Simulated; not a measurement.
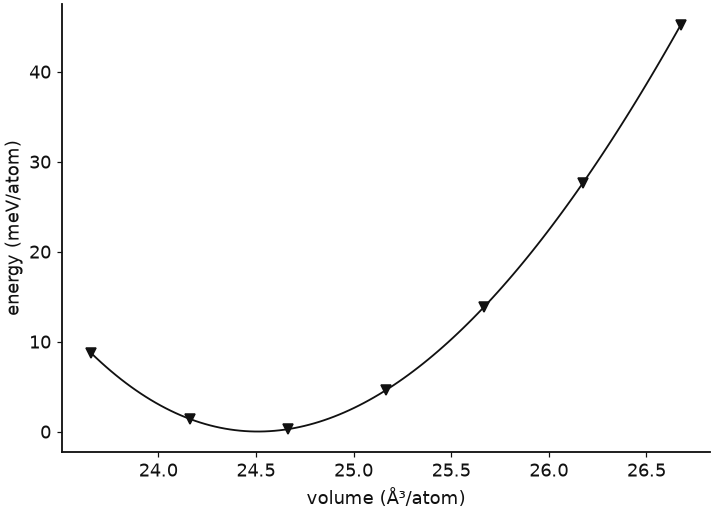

The figure shows the energy against volume for InP, space group F-43m (No. 216).

Structure:
```xyz
2
Lattice="0.0000 2.9305 2.9305 2.9305 0.0000 2.9305 2.9305 2.9305 0.0000" Properties=species:S:1:pos:R:3 pbc="T T T"
In    0.0000    0.0000    0.0000
P     4.3957    4.3957    4.3957
```

How it was computed, with an electronic-structure code: plane-wave DFT, no spin polarisation; energies at scaled volumes of the given cell, shape and fractions fixed, counted from the fit's minimum, third-order Birch-Murnaghan fit. Level: LC-wPBE.

- k mesh: 4×4×4
- occupations: Fermi–Dirac
- smearing width: 0.05 eV
- potentials: built-in PAW
- wave cutoff: 420 eV
- density cutoff: 1680 eV

This calculation gives: equilibrium volume 24.51 Å³/atom and bulk modulus 88.1 GPa.

Now the level changes from LC-wPBE to r2SCANh. The second calculation uses wave cutoff 500.0 eV. How do these quantities change?

The equilibrium volume rises from 24.51 to 25.64 Å³/atom (+4.6 %) and the bulk modulus falls from 88.1 to 71.4 GPa (−19 %).

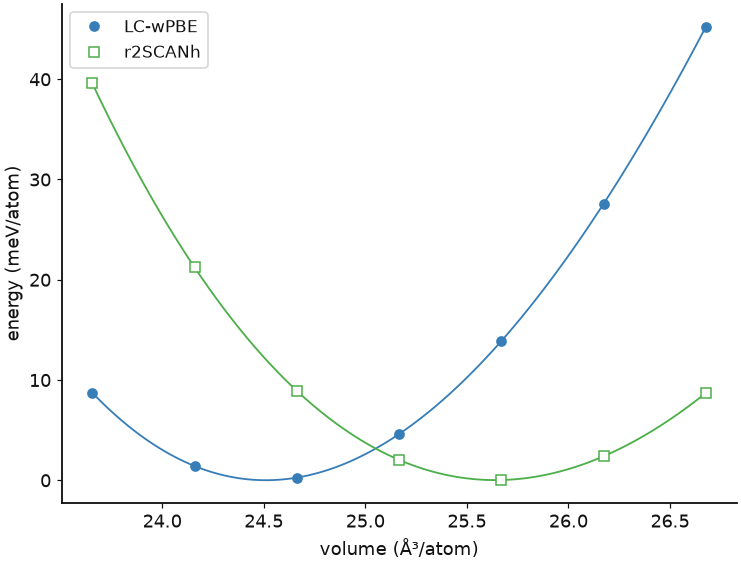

The two results together.

For both, limits of the calculation: coarse k mesh.

V0 and the bulk modulus come from third-order Birch–Murnaghan fits.

Wall times with 2 atoms in the input: LC-wPBE single point (7 runs), 11 to 13 s each; r2SCANh single point (7 runs), 11 to 12 s each; r2SCANh equation of state, 81 s; LC-wPBE equation of state, 82 s. They ran on 2 threads of Arm Neoverse V1 or Arm Neoverse V2. This isn't a like-for-like benchmark. The hosts were shared, so the times are rough. The program was a development build.
